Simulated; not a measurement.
Read the following structure.

```xyz
2
Lattice="3.3191 0.0000 0.0000 0.0000 3.3191 0.0000 0.0000 0.0000 3.1863" Properties=species:S:1:pos:R:3 pbc="T T T"
Ta    0.0000    0.0000    0.0000
Ta    1.6595    1.6595    1.5931
```

Interpret the file: composition, symmetry and coordination.

Answer. The element is tantalum. The symmetry is that of I4/mmm (No. 139), on a body-centred tetragonal lattice. The cell holds two atoms. Counting atoms within bonding range gives coordination numbers of Ta 8. Some metal-metal contacts may not be counted.

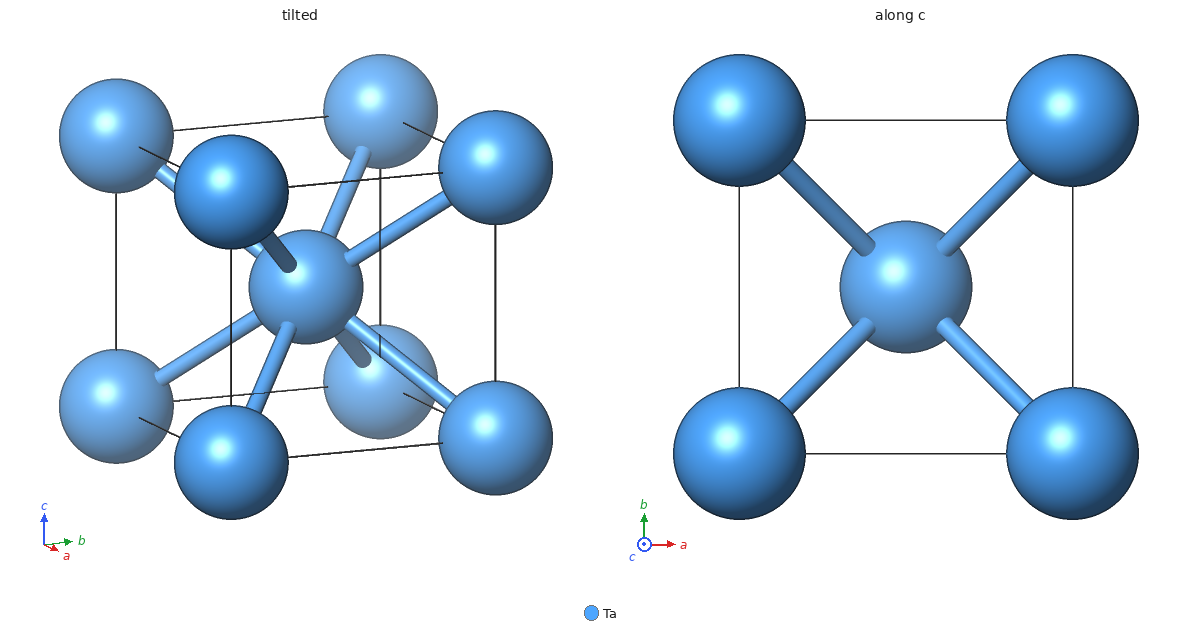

The figure gives a ball-and-stick picture of the atoms, viewed slightly off an axis and along the c axis. The edges of the conventional unit cell are marked. Colours: tantalum blue.

The model was built from a structure listed in the Materials Project. Later steps of the study changed the cell or its atoms. It was run through an electronic-structure code as a DFT input.

At this level of theory the cell isn't at rest (compressed, at 9 GPa), so its distances can differ from those at equilibrium, the more so the softer the solid.

The PBE single point behind this (2 atoms in its input) needed 9.8 s on one thread of AMD EPYC 7R43 (Zen 3), with a peak memory of 0.51 GiB. Launch command: `dft run input.yaml --threads 1 --pin off --max-ram 2560MiB --backend cpu --events-out ev --progress --plain --runs-dir out`. The host was shared, so the time is rough. The program was a development build.
